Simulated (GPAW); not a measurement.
# Ca3BiN (Pm-3m) in GPAW: convergence with k mesh

Aim: find how far k mesh must go before the results for Ca3BiN settle, at PBE. This setting moves, with any that are tied to it; all else stays.

Program: GPAW 26.7.0. These are calculated values, not measurements. Logs are shortened: lines on timing, memory, paths and dates and some standing lists are left out, and cuts for length are marked. The log counts tension as positive stress, the text compression.

### 1 Starting point

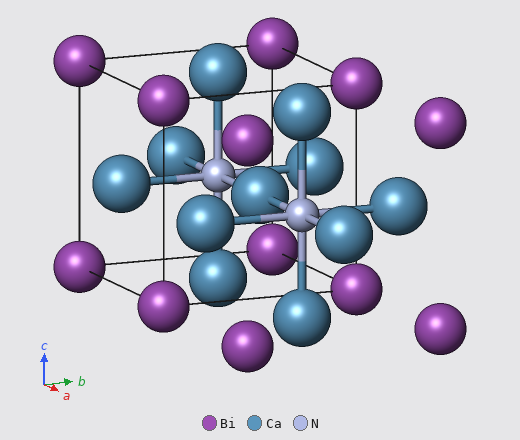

The structure, seen slightly off an axis (bismuth purple, calcium blue, nitrogen light blue).

### 2 With k mesh 2 × 2 × 2

run.py reads:

```python
from ase.dft.bandgap import bandgap
from ase.io import read, write
from ase.units import GPa
from gpaw import GPAW, PW

atoms = read('POSCAR')

calc = GPAW(mode=PW(800),
            xc='PBE',
            kpts={'size': (2, 2, 2), 'gamma': True},
            occupations={'name': 'fermi-dirac', 'width': 0.05},
            nbands=41,
            convergence={'density': 1e-05, 'energy': 1e-05},
            maxiter=100,
            txt='gpaw.txt')
atoms.calc = calc
energy = atoms.get_potential_energy()
forces = atoms.get_forces()
stress = atoms.get_stress()
calc.write('gs.gpw')
write('result.traj', atoms)
print(f'Energy: {energy:.6f} eV')
print('Forces (eV/A):')
print(forces.round(4))
print('Stress (GPa):', (stress / GPa).round(3))
print('Fermi level:', round(calc.get_fermi_level(), 4), 'eV')
print(f'Gap: {bandgap(calc)[0]:.4f} eV, direct: {bandgap(calc, direct=True)[0]:.4f} eV')
```

POSCAR reads:

```
Ca3BiN
1.0
    4.8884000000      0.0000000000      0.0000000000
    0.0000000000      4.8884000000      0.0000000000
    0.0000000000      0.0000000000      4.8884000000
Bi Ca N
1 3 1
Direct
    0.0000000000      0.0000000000      0.0000000000
    0.5000000000      0.5000000000      0.0000000000
    0.5000000000      0.0000000000      0.5000000000
    0.0000000000      0.5000000000      0.5000000000
    0.5000000000      0.5000000000      0.5000000000
```

Potentials or basis: GPAW PAW data sets (gpaw-data 1.2.1), pw.

On the command line:

```
$ OMP_NUM_THREADS=1 python run.py
```

gpaw.txt:

```text
__  _  _
 | _ |_)|_||  |
 |__||  | ||/\| - 26.7.0

Input parameters:
  mode=PW(ecut=800.0),
  convergence={'density': 1e-05, 'energy': 1e-05},
  kpts=MonkhorstPack(size=(2, 2, 2), gamma=True),
  maxiter=100,
  nbands=41,
  occupations=Occupations(name='fermi-dirac', width=0.05),
  xc=XC(name='PBE')

Diagonalizing LCAO Hamiltonian
Converting LCAO to pw mode
    .-----------.
   /|           |
  / |           |
 *  |           |
 |  |           |
 |Ca|   N       |
 |  .--Ca-------.
 | /           /
 |/     Ca    /
 Bi----------*

Atoms  # Å, Bohr magnetons
|   | symbol |        x |        y |        z |    initial magnetic moments |
|---|--------|----------|----------|----------|-----------------------------|
| 0 |     Bi | 0.000000 | 0.000000 | 0.000000 | ( 0.0000,  0.0000,  0.0000) |
| 1 |     Ca | 2.444200 | 2.444200 | 0.000000 | ( 0.0000,  0.0000,  0.0000) |
| 2 |     Ca | 2.444200 | 0.000000 | 2.444200 | ( 0.0000,  0.0000,  0.0000) |
| 3 |     Ca | 0.000000 | 2.444200 | 2.444200 | ( 0.0000,  0.0000,  0.0000) |
| 4 |      N | 2.444200 | 2.444200 | 2.444200 | ( 0.0000,  0.0000,  0.0000) |

Unit cell  # Å
| periodic |        x |        y |        z |  lengths |    angles |
|----------|----------|----------|----------|----------|-----------|
|      yes | 4.888400 | 0.000000 | 0.000000 | 4.888400 | 90.000000 |
|      yes | 0.000000 | 4.888400 | 0.000000 | 4.888400 | 90.000000 |
|      yes | 0.000000 | 0.000000 | 4.888400 | 4.888400 | 90.000000 |

Number of symmetries: 48
Symmetry operations  # r_c * U_cc + t_c -> r_c
|    | kind |            matrix            |
|----|------|------------------------------|
|  0 |  E   |  1, 0, 0,  0, 1, 0,  0, 0, 1 |
|  1 |  σ   |  1, 0, 0,  0, 1, 0,  0, 0,-1 |
|  2 |  σ   |  1, 0, 0,  0, 0, 1,  0, 1, 0 |
|  3 |  C4  |  1, 0, 0,  0, 0, 1,  0,-1, 0 |
|  4 |  C4  |  1, 0, 0,  0, 0,-1,  0, 1, 0 |
|  5 |  σ   |  1, 0, 0,  0, 0,-1,  0,-1, 0 |
|  6 |  σ   |  1, 0, 0,  0,-1, 0,  0, 0, 1 |
|  7 |  C2  |  1, 0, 0,  0,-1, 0,  0, 0,-1 |
|  8 |  σ   |  0, 1, 0,  1, 0, 0,  0, 0, 1 |
|  9 |  C2  |  0, 1, 0,  1, 0, 0,  0, 0,-1 |
| 10 |  C3  |  0, 1, 0,  0, 0, 1,  1, 0, 0 |
| 11 |  S6  |  0, 1, 0,  0, 0, 1, -1, 0, 0 |
| 12 |  S6  |  0, 1, 0,  0, 0,-1,  1, 0, 0 |
| 13 |  C3  |  0, 1, 0,  0, 0,-1, -1, 0, 0 |
| 14 |  C4  |  0, 1, 0, -1, 0, 0,  0, 0, 1 |
| 15 |  S4  |  0, 1, 0, -1, 0, 0,  0, 0,-1 |
| 16 |  C3  |  0, 0, 1,  1, 0, 0,  0, 1, 0 |
| 17 |  S6  |  0, 0, 1,  1, 0, 0,  0,-1, 0 |
| 18 |  σ   |  0, 0, 1,  0, 1, 0,  1, 0, 0 |
| 19 |  C4  |  0, 0, 1,  0, 1, 0, -1, 0, 0 |
| 20 |  C2  |  0, 0, 1,  0,-1, 0,  1, 0, 0 |
| 21 |  S4  |  0, 0, 1,  0,-1, 0, -1, 0, 0 |
| 22 |  S6  |  0, 0, 1, -1, 0, 0,  0, 1, 0 |
| 23 |  C3  |  0, 0, 1, -1, 0, 0,  0,-1, 0 |
| 24 |  S6  |  0, 0,-1,  1, 0, 0,  0, 1, 0 |
| 25 |  C3  |  0, 0,-1,  1, 0, 0,  0,-1, 0 |
| 26 |  C4  |  0, 0,-1,  0, 1, 0,  1, 0, 0 |
| 27 |  σ   |  0, 0,-1,  0, 1, 0, -1, 0, 0 |
| 28 |  S4  |  0, 0,-1,  0,-1, 0,  1, 0, 0 |
| 29 |  C2  |  0, 0,-1,  0,-1, 0, -1, 0, 0 |
| 30 |  C3  |  0, 0,-1, -1, 0, 0,  0, 1, 0 |
| 31 |  S6  |  0, 0,-1, -1, 0, 0,  0,-1, 0 |
| 32 |  C4  |  0,-1, 0,  1, 0, 0,  0, 0, 1 |
| 33 |  S4  |  0,-1, 0,  1, 0, 0,  0, 0,-1 |
| 34 |  S6  |  0,-1, 0,  0, 0, 1,  1, 0, 0 |
| 35 |  C3  |  0,-1, 0,  0, 0, 1, -1, 0, 0 |
| 36 |  C3  |  0,-1, 0,  0, 0,-1,  1, 0, 0 |
| 37 |  S6  |  0,-1, 0,  0, 0,-1, -1, 0, 0 |
| 38 |  σ   |  0,-1, 0, -1, 0, 0,  0, 0, 1 |
| 39 |  C2  |  0,-1, 0, -1, 0, 0,  0, 0,-1 |
| 40 |  σ   | -1, 0, 0,  0, 1, 0,  0, 0, 1 |
| 41 |  C2  | -1, 0, 0,  0, 1, 0,  0, 0,-1 |
| 42 |  C2  | -1, 0, 0,  0, 0, 1,  0, 1, 0 |
| 43 |  S4  | -1, 0, 0,  0, 0, 1,  0,-1, 0 |
[... 87 lines left out ...]
    |   3p |  6.000 |     -28.008 |    1.154 |
    |    p |        |      -0.797 |    1.154 |
    |    d |        |       0.000 |    0.937 |

    Using partial waves for Ca as LCAO basis

  N:
    name:    Nitrogen
    Z:       7.0
    valence: 5
    core:    2
    charge:  0.0  # [|e|]
    compensation charges:
      type: gauss
      rc: 0.18  # [Å]
      lmax: 2
    cutoffs:
      filter: 1.11  # [Å]
      core: 0.96  # [Å]
    projectors
    | kind |    occ | energy [eV] | rcut [Å] |
    |------|--------|-------------|----------|
    |   2s |  2.000 |     -18.583 |    0.603 |
    |   2p |  3.000 |      -7.089 |    0.529 |
    |    s |        |       8.629 |    0.603 |
    |    p |        |      20.123 |    0.529 |
    |    d |        |       0.000 |    0.577 |

    Using partial waves for N as LCAO basis

Reference energy: -641862.712153  # eV

eigensolver:
  PPCG
  Converge bands: occupied
  niter=2

density mixing:
  MSR1-Mixer
  Pratt-step length: 0.05
  Maximum mixing coefficient: 0.75
  Old densities: 10
  SVD Regularization: 0.005
  Good broyden scale: 1.0
  Trust region scale: 1.0
  Backstep threshold: 4.0
  History deletion threshold: 6.0
  Fourier metric: weight=20.0, sigma=0.015

occupation numbers:
  Fermi-Dirac:
    width: 0.0500  # eV

poisson solver:
  ecut: 6400.0  # eV

xc functional:
  name: PBE with 2 nearest neighbor stencil

convergence criteria:
- Maximum integral of absolute [dens]ity change: 1e-05 electrons / valence electron
- Maximum [total energy] change in last 3 cyles: 1e-05 eV / valence electron
- Maximum integral of absolute [eigenst]ate change: 4e-08 eV^2 / valence electron
maximum number of iterations: 100

SCF iterations
|iter     | |      energy | eigst |  dens |
|---------|-|-------------|-------|-------|
|iter:   1| |  -26.092795 | +0.74 |       |
|iter:   2| |  -25.662649 | -0.78 | -1.08 |
|iter:   3| |  -23.510788 | -0.98 | -1.16 |
|iter:   4| |  -23.483521 | -2.56 | -1.48 |
|iter:   5| |  -23.485569 | -2.86 | -1.68 |
|iter:   6| |  -23.488502 | -3.94 | -2.35 |
|iter:   7| |  -23.489405 | -4.78 | -2.88 |
|iter:   8| |  -23.489403 | -5.53 | -3.42 |
|iter:   9| |  -23.489429c| -6.84 | -4.15 |
|iter:  10| |  -23.489423c| -7.99c| -4.78 |
|iter:  11| |  -23.489422c| -8.03c| -5.30c|

Converged in 11 steps
Energy contributions relative to reference atoms: (reference = -641862.712153)

Energy contributions:
  Kinetic:          28.372111
  Coulomb:         -16.187593
  Zero:             -3.086525
  External:          0.000000
  Xc:              -32.582722
  Entropy:          -0.009387
  Spinorbit:         0.000000
  ----------------------------
  Free energy:     -23.494116
  Extrapolated:    -23.489422

dipole moment: (-35.061126, -35.061126, -35.061126)  # |e|*Ang

Fermi level: 6.511
Eigenvalues  # (at kpt = [0.000, 0.000, 0.000])
| band index |      eig [eV] | occ [0-2] |
|------------|---------------|-----------|
|          0 |       -34.359 |     2.000 |
|        ... |               |           |
|         17 |        -6.008 |     2.000 |
|         18 |        -3.945 |     2.000 |
|         19 |         4.791 |     2.000 |
|         20 |         4.791 |     2.000 |
|         21 |         4.791 |     2.000 |
|         22 |         6.335 |     1.942 |
[... 8 lines left out ...]
|         31 |        10.353 |     0.000 |
|         32 |        10.353 |     0.000 |
|        ... |               |           |
|         40 |        13.365 |     0.000 |

Gap: 0.330 eV
Transition (v -> c):
  (s=0, k=0, n=24, [0.00, 0.00, 0.00]) -> (s=0, k=0, n=25, [0.00, 0.00, 0.00])
No difference between direct/indirect transitions

Forces  # eV/Ang
|        x |        y |        z |
|----------|----------|----------|
| -0.00000 | -0.00000 |  0.00000 |  # Bi   0
|  0.00000 |  0.00000 |  0.00000 |  # Ca   1
| -0.00000 |  0.00000 |  0.00000 |  # Ca   2
|  0.00000 | -0.00000 | -0.00000 |  # Ca   3
| -0.00000 | -0.00000 | -0.00000 |  # N    4

Stress tensor  # eV/Ang^3
|         x |         y |         z |
|-----------|-----------|-----------|
| -0.012124 |  0.000000 |  0.000000 |
|  0.000000 | -0.012124 |  0.000000 |
|  0.000000 |  0.000000 | -0.012124 |

# Writing to gs.gpw (mode='')
```

Run time: 19 s. Hardware: 1 thread of Arm Neoverse V1, shared host; peak memory 0.22 GiB.

What came out:

```yaml
Free_energy: -23.4941 eV
Pressure: 1.9 GPa
Band_gap_on_the_k_mesh: 0.33 eV, direct
```

### 3 With k mesh 3 × 3 × 3

Edit run.py of step 2 so:

```diff
@@ -9,3 +9,3 @@
             xc='PBE',
-            kpts={'size': (2, 2, 2), 'gamma': True},
+            kpts={'size': (3, 3, 3), 'gamma': True},
             occupations={'name': 'fermi-dirac', 'width': 0.05},
```

POSCAR is that of step 2.

Potentials or basis: GPAW PAW data sets (gpaw-data 1.2.1), pw.

On the command line:

```
$ OMP_NUM_THREADS=1 python run.py
```

Run time: 19 s. Hardware: 1 thread of Arm Neoverse V1, shared host; peak memory 0.22 GiB.

What came out:

| Property | Result |
| --- | --- |
| Free energy | -24.1914 eV |
| Pressure | 1.1 GPa |
| Band gap on the k mesh | 0.39 eV, direct |

### 4 With k mesh 4 × 4 × 4

Edit run.py of step 3 so:

```diff
@@ -9,3 +9,3 @@
             xc='PBE',
-            kpts={'size': (3, 3, 3), 'gamma': True},
+            kpts={'size': (4, 4, 4), 'gamma': True},
             occupations={'name': 'fermi-dirac', 'width': 0.05},
```

POSCAR is that of step 3.

On the command line:

```
$ OMP_NUM_THREADS=1 python run.py
```

It took 39 s on 1 thread of Arm Neoverse V1, shared host; peak memory 0.25 GiB.

It converged, with:

```yaml
Free_energy: -24.2753 eV
Pressure: 1.0 GPa
Band_gap_on_the_k_mesh: 0.40 eV, direct
```

### 5 With k mesh 5 × 5 × 5

Edit run.py of step 4 so:

```diff
@@ -9,3 +9,3 @@
             xc='PBE',
-            kpts={'size': (4, 4, 4), 'gamma': True},
+            kpts={'size': (5, 5, 5), 'gamma': True},
             occupations={'name': 'fermi-dirac', 'width': 0.05},
```

POSCAR is that of step 4.

On the command line:

```
$ OMP_NUM_THREADS=1 python run.py
```

Wall time 40 s (1 thread of Arm Neoverse V1, shared host); peak memory 0.25 GiB.

It converged, with:

- Free energy: -24.2953 eV
- Pressure: 1.0 GPa
- Band gap on the k mesh: 0.40 eV, direct

### 6 With k mesh 6 × 6 × 6

Edit run.py of step 5 so:

```diff
@@ -9,3 +9,3 @@
             xc='PBE',
-            kpts={'size': (5, 5, 5), 'gamma': True},
+            kpts={'size': (6, 6, 6), 'gamma': True},
             occupations={'name': 'fermi-dirac', 'width': 0.05},
```

POSCAR is that of step 5.

Potentials or basis: GPAW PAW data sets (gpaw-data 1.2.1), pw.

On the command line:

```
$ OMP_NUM_THREADS=1 python run.py
```

Run time: 73 s. Hardware: 1 thread of Arm Neoverse V1, shared host; peak memory 0.31 GiB.

Results (log left out):

```
Free energy            : -24.3015 eV
Pressure               : 1.0 GPa
Band gap on the k mesh : 0.40 eV, direct
```

### 7 With k mesh 7 × 7 × 7

Edit run.py of step 6 so:

```diff
@@ -9,3 +9,3 @@
             xc='PBE',
-            kpts={'size': (6, 6, 6), 'gamma': True},
+            kpts={'size': (7, 7, 7), 'gamma': True},
             occupations={'name': 'fermi-dirac', 'width': 0.05},
```

POSCAR is that of step 6.

On the command line:

```
$ OMP_NUM_THREADS=1 python run.py
```

It took 74 s on 1 thread of Arm Neoverse V1, shared host; peak memory 0.31 GiB.

It converged, with:

- Free energy: -24.3039 eV
- Pressure: 1.0 GPa
- Band gap on the k mesh: 0.40 eV, direct

### 8 Summary

| k mesh | energy less the tightest run, at zero smearing (meV/atom) | pressure (GPa) | gap on the mesh (eV) | SCF cycles | CPU time (s) | peak memory (GiB) |
| --- | --- | --- | --- | --- | --- | --- |
| 2 × 2 × 2 | 162.89 | 1.94 | 0.330 | 11 | 19 | 0.22 |
| 3 × 3 × 3 | 22.67 | 1.08 | 0.391 | 11 | 19 | 0.22 |
| 4 × 4 × 4 | 5.79 | 0.99 | 0.398 | 11 | 39 | 0.25 |
| 5 × 5 × 5 | 1.74 | 0.98 | 0.399 | 11 | 40 | 0.25 |
| 6 × 6 × 6 | 0.50 | 0.97 | 0.400 | 11 | 73 | 0.31 |
| 7 × 7 × 7 | 0.00 | 0.97 | 0.400 | 11 | 74 | 0.31 |

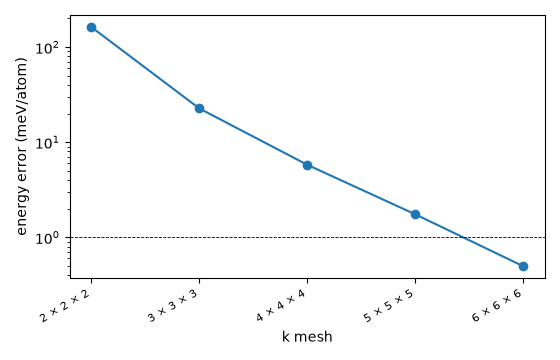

Size of the energy error against the tightest run, which is left out; errors under 0.01 meV/atom are drawn at 0.01, and the dashed line marks 1 meV/atom.

Against the tightest run, the energy stays within 1 meV/atom from 6 × 6 × 6 on; the pressure stays within 0.1 GPa from 4 × 4 × 4 on; the gap on the mesh stays within 0.01 eV from 3 × 3 × 3 on. Meshes of other sizes hit other points, so gaps and Fermi surfaces needn't settle smoothly. The tightest run that finished is the yardstick and may itself not be fully converged.

Caveats: spin-orbit coupling is left out, which moves the levels of the heavy elements; an odd mesh through Γ misses points on the zone boundary, where band edges often lie.
